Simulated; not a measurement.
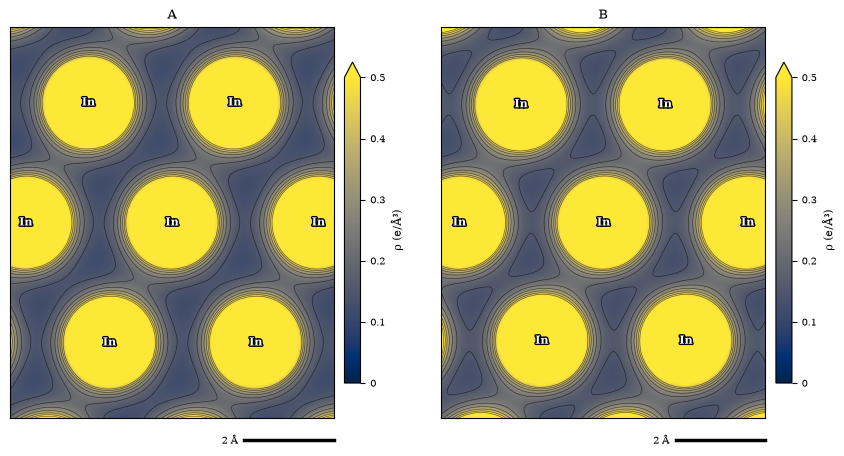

In. The valence electron density of two cells that differ in size, on the (100) plane of each (indices in the axes of the calculation cell), at one length scale and on one colour scale; one has 21.6 and the other 22.6 Å³ an atom.

Theory: DFT LDA, scalar-relativistic, plane waves, PAW.

The density is the valence pseudo-density of a PAW calculation; it isn't the true density close to the nuclei.

The larger cell:

```cif
data_structure
_symmetry_space_group_name_H-M 'P 1'
_symmetry_Int_Tables_number 1
_cell_length_a 3.2677
_cell_length_b 3.2677
_cell_length_c 3.2677
_cell_angle_alpha 124.888
_cell_angle_beta 124.888
_cell_angle_gamma 81.724
_cell_volume 22.59
loop_
_atom_site_label
_atom_site_type_symbol
_atom_site_fract_x
_atom_site_fract_y
_atom_site_fract_z
_atom_site_occupancy
In1 In 0.00000 0.00000 0.00000 1
```

The smaller cell: a = 3.220 Å, b = 3.220 Å, c = 3.220 Å, α = 124.89°, β = 124.89°, γ = 81.72°.

Question: Which is the denser cell? Describe the effect of the change.

Answer: Panel B is the smaller cell, by 4 % in volume. From the larger cell to the smaller, In–In goes from 3.02 to 2.98 Å, and the density at its midpoint from 0.21 to 0.22 e/Å³; the pressure goes from 5 to 9 GPa.

Two timed runs behind this (LDA single point) took 28 s of wall time each, on one thread of Arm Neoverse N1. Launch command: `dft run input.yaml --threads 1 --pin off --max-ram 2048MiB --backend cpu --events-out ev --progress --plain --runs-dir out`. The hosts were shared, so the times are rough. The program was a development build.
